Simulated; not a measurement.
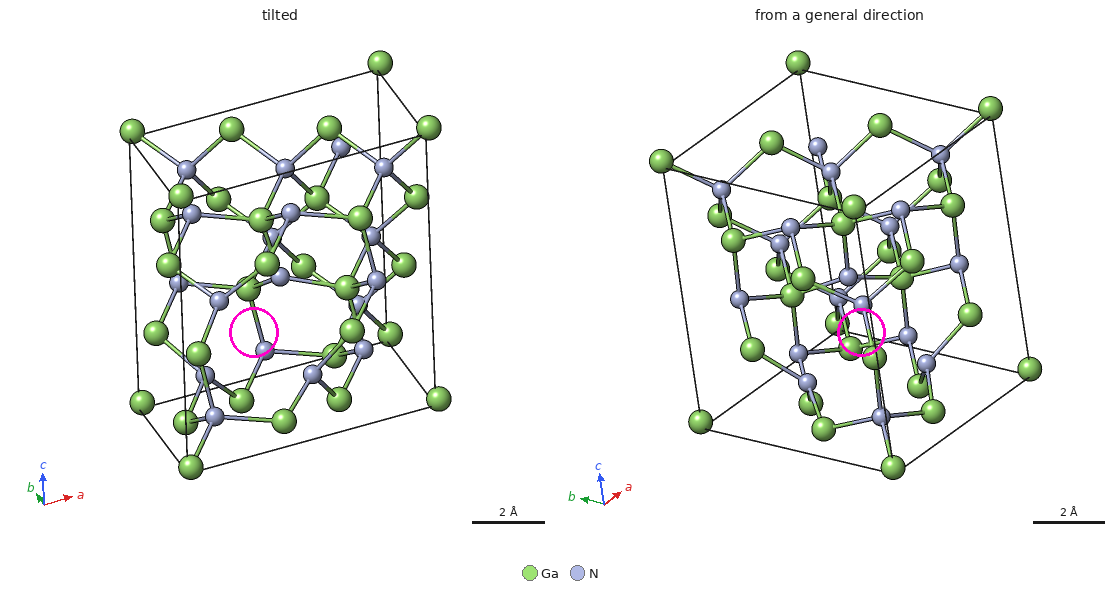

The structure above is drawn in ball-and-stick style and viewed slightly off an axis and from a general direction. The supercell is outlined; an atom on or near a face, edge or corner is repeated at each equivalent position. The host is GaN, in a cell of 36 sites, and the cell carries a charge of -1. A ring marks the defect's site.

What defect is present?

A gallium vacancy. Around the empty site lie four N at about 2.1 Å.

Method: DFT PBEsol, scalar-relativistic, plane waves, PAW; a kinetic-energy cutoff of 420 eV, a 2×2×2 grid in reciprocal space, Gaussian smearing of 0.02 eV, collinear spins.

Is there a net spin in the supercell?

Yes, a net moment of 2.0 μB per cell in this solution.

The atoms were relaxed in the host's cell with DFT PBEsol, scalar-relativistic, plane waves, PAW.

Cost: the PBEsol relaxation behind this (35 atoms in its input) needed 95 s of wall time on 8 threads of Arm Neoverse V1, with a peak memory of 2.9 GiB. The machine was shared, so the time is rough. The program was a development build.
